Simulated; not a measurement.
# Calculations on Li2EuGeS4

## 1. Relaxation

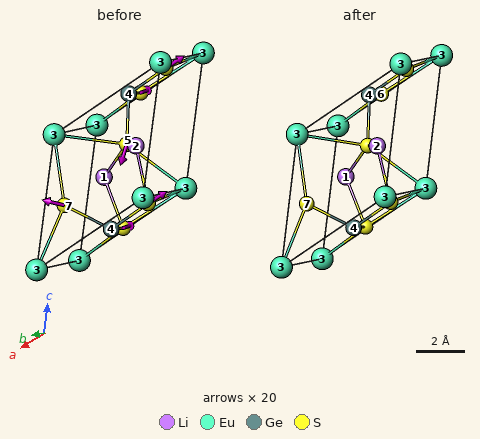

The structure of a crystal of Li$_{2}$EuGeS$_{4}$ (set up in I-42m) before (left) and after (right) a relaxation, at one scale. The purple arrows give the displacements (the part carried along by the change of the cell is left out), magnified 20 times.

Style: ball-and-stick. Shown: the cell of the calculation, from a free direction.

Theory: DFT PBEsol, scalar-relativistic, plane waves, PAW. Set-up: plane-wave cutoff 420 eV; k-point mesh 8 × 8 × 8; occupations gaussian; smearing width 0.05 eV; collinear spin; cell and atoms relaxed; force threshold 0.005 eV/Å; at most 80 steps.

Describe what moved and what it gained.

Over 3 accepted moves (4 points after the start) the energy falls by 9.9 meV per atom. Largest force component: 0.18 eV/Å at the start, 0.00076 eV/Å at the end. Pressure: −1.71 GPa at the start and −0.01 GPa at the end. The SCF was repeated once at an unchanged geometry on a basis and grid sized afresh for the cell, which shifted the energy by 0.2 meV per atom at most. The largest moves relative to the cell, 0.051 Å, are those of S atoms. Li and Eu and Ge stay in place. Cell: a = b = c 6.039 → 5.917 Å (−2.0 %), α 114.1° → 113.5°, β 114.1° → 113.5°, γ 100.5° → 101.7°. Volume −5.5 %. Among the contacts that change: Eu–S 3.174 → 3.081 Å, Eu–S 3.090 → 3.028 Å, Li–S 2.466 → 2.417 Å, Ge–S 2.218 → 2.227 Å. Bond angles that change, for instance: Li–S–Li 140.5° → 143.3°, S–Li–S 148.6° → 150.9°. The space group stays I-42m (No. 121).

Limits of the set-up: 4f states are treated without a Hubbard U.

## 2. Relaxation

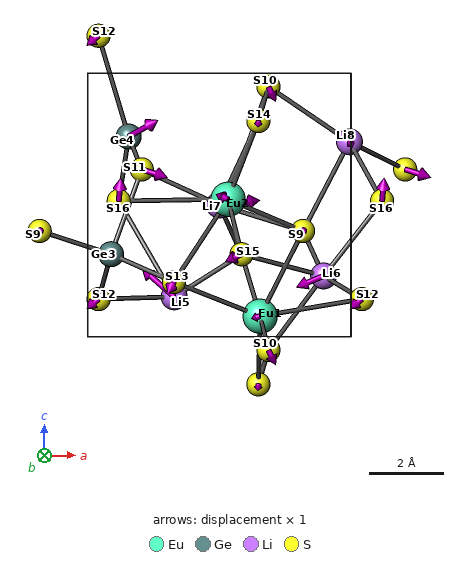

A relaxation of an amorphous cell of composition Li$_{2}$EuGeS$_{4}$ (coarse preliminary run). The starting structure is drawn; purple arrows show the displacements (the part carried along by the change of the cell is left out), at their true length.

A ball-and-stick model of the cell of the calculation (origin shifted), seen along the b axis.

Level of theory: DFT PBEsol, scalar-relativistic, plane waves, PAW.

Input file:
```yaml
crystal:
  lattice:
    - [7.1254813338, 0.0, 0.0]
    - [0.0, 7.1254813338, 0.0]
    - [0.0, 0.0, 7.1254813338]
  atoms:
    - { symbol: Eu, position: [0.4244363225, 0.9352079449, 0.7770025079], spin: 7.46 }
    - { symbol: Eu, position: [0.3027151992, 0.5158640127, 0.2209630648], spin: 7.46 }
    - { symbol: Ge, position: [0.8583309585, 0.8704290235, 0.0123151264] }
    - { symbol: Ge, position: [0.925444879, 0.2426505489, 0.4590469354] }
    - { symbol: Li, position: [0.098212648, 0.3059914366, 0.850435495] }
    - { symbol: Li, position: [0.6654247931, 0.4289993957, 0.929893109] }
    - { symbol: Li, position: [0.2693417273, 0.9958355542, 0.199462046] }
    - { symbol: Li, position: [0.7636366997, 0.6508291124, 0.4392644844] }
    - { symbol: S, position: [0.5872298341, 0.7281281941, 0.1005221273] }
    - { symbol: S, position: [0.4559022911, 0.5668771821, 0.6486515839] }
    - { symbol: S, position: [0.9750362677, 0.9482701891, 0.3342996029] }
    - { symbol: S, position: [0.8108534968, 0.1106842508, 0.841812913] }
    - { symbol: S, position: [0.0969990808, 0.7071746956, 0.9064826375] }
    - { symbol: S, position: [0.4177834908, 0.2985092111, 0.5181431194] }
    - { symbol: S, position: [0.3541043649, 0.2172210993, 0.0120299933] }
    - { symbol: S, position: [0.8875624492, 0.4125363017, 0.2142781616] }
basis:
  ecutwfc: 420
kpoints:
  mp_grid: { grid: [1, 1, 1] }
hamiltonian:
  xc: pbesol
scf:
  occupations: { method: gaussian, width: 0.05 }
  lower_state_search: "off"
output:
  forces: true
  stress: true
  eigenvalues: true
  populations: true
  hubbard: { sites: [{ species: Eu, l: f }] }
magnetization:
  spin_polarized: true
relax:
  adjacent_minimum: "off"
  f_tol: 0.05
  max_steps: 45
  cell: { stress_tol: 0.3, fix: [shape] }
```

Command:
```bash
dft run input.yaml --threads 8 --pin off --max-ram 14336MiB --backend cpu --events-out ev --progress --plain --runs-dir out
```

**Describe the change and its energy.**

After 14 accepted moves (17 points after the start) the energy has fallen by 1.764 eV per cell of the calculation. Largest force component: 1.6 eV/Å at the start, 0.039 eV/Å at the end. The pressure goes from 0.56 to −0.02 GPa. The line search rejected the trial steps at points 12, 15 of the run, counted from 0. The SCF was repeated once at an unchanged geometry on a basis and grid sized afresh for the cell, which shifted the energy by 3.3 meV per cell of the calculation at most. The largest moves relative to the cell, 1.21 Å, are those of Li5 and Li7. Li7 goes roughly along [2 1 0]. By element the largest moves are Li 1.21 Å, Ge 1.04 Å, S 0.79 Å, Eu 0.43 Å. The drawn cell changes as follows: a = b = c 7.125 → 6.970 Å (−2.2 %); the volume changes by −6.4 %. Some distances before and after: Li6–S16 2.574 → 3.781 Å, Eu2–S11 3.949 → 2.848 Å, Li7–S14 3.306 → 2.480 Å, Ge4–S14 3.556 → 2.740 Å. New bonds form, among them: Eu2–S11 (3.95 → 2.85 Å). Bonds break, among them: Li6–S16 (2.57 → 3.78 Å). Bond angles that change, for instance: Li6–S15–Li7 139.6° → 98.9°, S11–Li7–S15 127.9° → 88.7°, Ge4–S16–Li8 84.6° → 118.4°.

Limits of the set-up: the periodic images lie only 7.1 Å apart, so the values are limited by the cell's size; 4f states are treated without a Hubbard U.

## 3. Dynamics

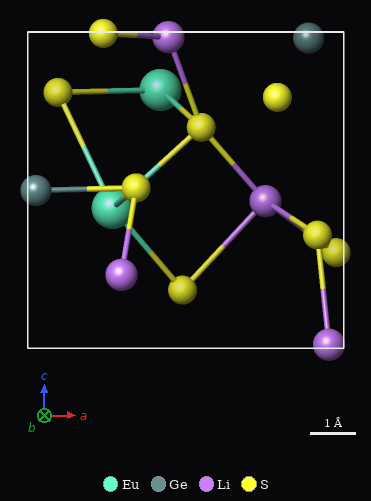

Starting frame of a dynamics run of an amorphous cell of composition Li2EuGeS4 (16 atoms in the cell). A ball-and-stick model of the simulation cell, seen along the b axis. Bonds to atoms that aren't drawn are left out.

Computed with DFT PBEsol, scalar-relativistic, plane waves, PAW.

Input file:
```yaml
crystal:
  lattice:
    - [7.1254813338, 0.0, 0.0]
    - [0.0, 7.1254813338, 0.0]
    - [0.0, 0.0, 7.1254813338]
  atoms:
    - { symbol: Eu, position: [0.4160618576, 0.9559462275, 0.812707483], spin: 7.46 }
    - { symbol: Eu, position: [0.2648473712, 0.5821013074, 0.4394316473], spin: 7.46 }
    - { symbol: Ge, position: [0.8849783902, 0.8814415063, 0.9769206702] }
    - { symbol: Ge, position: [0.0219690422, 0.167819119, 0.4945126982] }
    - { symbol: Li, position: [0.441382112, 0.481345307, -0.0200848186] }
    - { symbol: Li, position: [0.9494377549, 0.3847234835, 0.006660743] }
    - { symbol: Li, position: [0.2927646432, 1.0079100153, 0.2276780927] }
    - { symbol: Li, position: [0.7484711208, 0.704316209, 0.4610176978] }
    - { symbol: S, position: [0.4861041434, 0.7453076854, 0.1795557297] }
    - { symbol: S, position: [0.5450580555, 0.6063384069, 0.6945758143] }
    - { symbol: S, position: [0.9719803724, -0.0786595282, 0.2981787335] }
    - { symbol: S, position: [0.7859133633, 0.1077427565, 0.7894656847] }
    - { symbol: S, position: [0.0917177338, 0.7213004651, 0.8050675781] }
    - { symbol: S, position: [0.3391328791, 0.1997693816, 0.503015422] }
    - { symbol: S, position: [0.2352103558, 0.2202188072, -0.0082370576] }
    - { symbol: S, position: [0.913114314, 0.4272713459, 0.3533070795] }
basis:
  ecutwfc: 420
kpoints:
  mp_grid: { grid: [1, 1, 1] }
hamiltonian:
  xc: pbesol
scf:
  occupations: { method: gaussian, width: 0.1 }
  lower_state_search: "off"
  convergence: { dr2_threshold: 1.0e-06 }
output:
  forces: true
  stress: true
  eigenvalues: true
  populations: true
magnetization:
  spin_polarized: true
md:
  timestep: 2.0
  n_steps: 240
  ensemble: nvt_langevin
  friction: 0.04
  temperature: 1870
  initial_velocities: maxwell_boltzmann
  seed: 851541
```

Run as
```bash
dft run input.yaml --threads 8 --pin off --max-ram 14336MiB --backend cpu --events-out ev --progress --plain --runs-dir out
```

### What does the trajectory do?

The mean temperature in the second half is 1779 K (standard deviation 418 K). The potential energy in the second half lies on average 172 meV per atom above the first frame. The mean pressure there is 0.1 GPa. In the second half of the run the atoms are, in the root-mean-square, this far from where they began (common drift taken out): Li 1.74 Å, S 0.75 Å, Eu 0.67 Å, Ge 0.61 Å. Against the typical shortest distance between atoms in the first frame, about 2.3 Å these are large excursions, but over 480 fs one can't yet tell strong vibration from the start of diffusion. 2 of the 16 free atoms end more than three quarters of that spacing from the start.

Along the run (each row but the first and the last is the mean over the interval that it begins):

| time (fs) | potential energy (meV/atom) | T (K) | p (GPa) |
| --- | --- | --- | --- |
| 0.0 | 0.0 | 1753 | 1.3 |
| 48.0 | 220.4 | 1827 | 2.9 |
| 96.0 | 227.2 | 2154 | 2.4 |
| 144.0 | 223.4 | 1773 | 2.3 |
| 192.0 | 182.6 | 1812 | 2.0 |
| 240.0 | 135.8 | 2216 | 1.1 |
| 288.0 | 194.6 | 2033 | 0.1 |
| 336.0 | 174.9 | 1579 | -0.7 |
| 384.0 | 187.9 | 1389 | -1.1 |
| 432.0 | 169.3 | 1656 | 0.9 |
| 480.0 | 157.5 | 2317 | 2.6 |

The paths of the atoms:

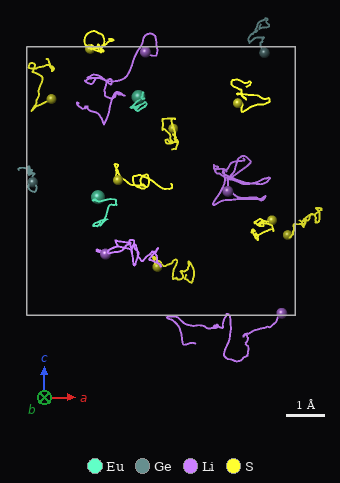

Limits of the set-up: the periodic images lie only 7.1 Å apart, so the values are limited by the cell's size; 4f states are treated without a Hubbard U.

Cost: 5.5 min on 8 threads of Arm Neoverse V2 (shared host), peak memory 0.62 GiB.
